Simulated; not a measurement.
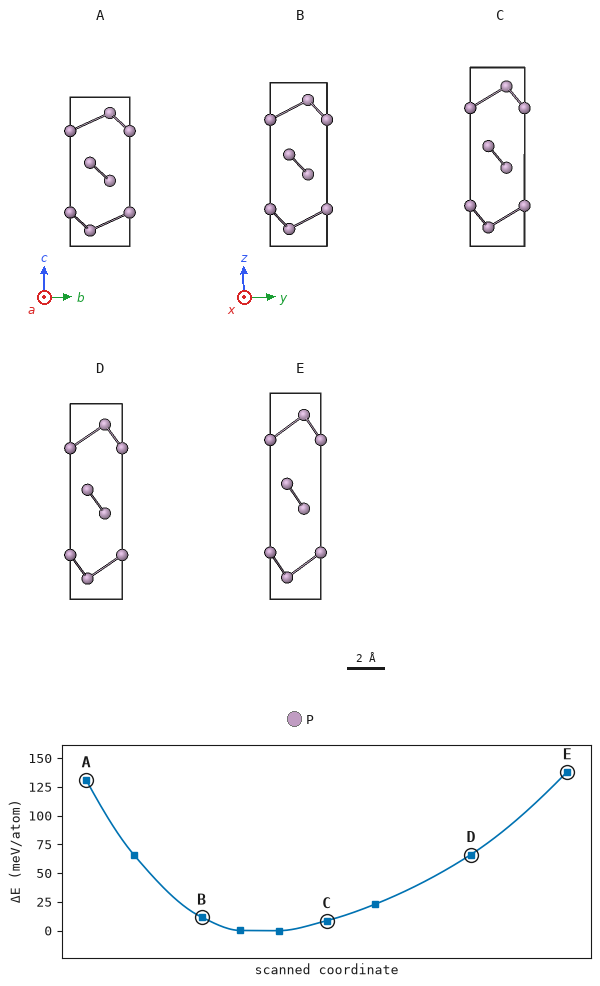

A scan of a crystal of P (R-3m) along one coordinate. x, y and z are the Cartesian axes of the input. Style: ball-and-stick. Shown: the conventional cell (3 times the calculation's cell), repeated 1 × 1 × 1 with one cell outlined, along the a axis. Lengths and directions refer to the drawn axes.

Level of theory: DFT PBEsol+D3(BJ), scalar-relativistic, plane waves, PAW. Settings: plane-wave cutoff 420 eV; k-point mesh 18 × 18 × 18; occupations gaussian; smearing width 0.15 eV; no spin polarisation. Energies (free energies at the smearing named) are counted from the cell as listed in its source, which wasn't relaxed.

**Which coordinate changes from frame to frame?**

The ratio of the cell's length along z to its lengths across, counted as 1 for the reference, is changed at fixed volume (a c/a path), with the atoms kept at their fractional coordinates. In the frames the relative ratio is 0.80 (A), 0.92 (B), 1.05 (C), 1.20 (D), 1.30 (E). The lowest computed point lies at the relative ratio 1.00 (0.0 meV/atom). At the ends of the scan the energy is 131.3 meV/atom (0.80) and 138.2 meV/atom (1.30). The unrelaxed reference is under a pressure of −5.3 GPa. The distortion keeps the space group R-3m. At the relative ratio 1.30 the cell of the drawing goes a 3.451 → 3.162 Å, b 3.451 → 3.162 Å, c 9.389 → 11.184 Å.

Cost: 9 of the runs behind this (PBEsol+D3(BJ) single point; inputs of 2 atoms) took 3 to 4.3 s of wall time each (median 3.2 s), on one thread of AMD EPYC 9R45 (Zen 5). Launch command: `dft run input.yaml --threads 1 --pin off --max-ram 2560MiB --backend cpu --events-out ev --progress --plain --runs-dir out`. The hosts were shared, so the times are rough. The program was a development build.
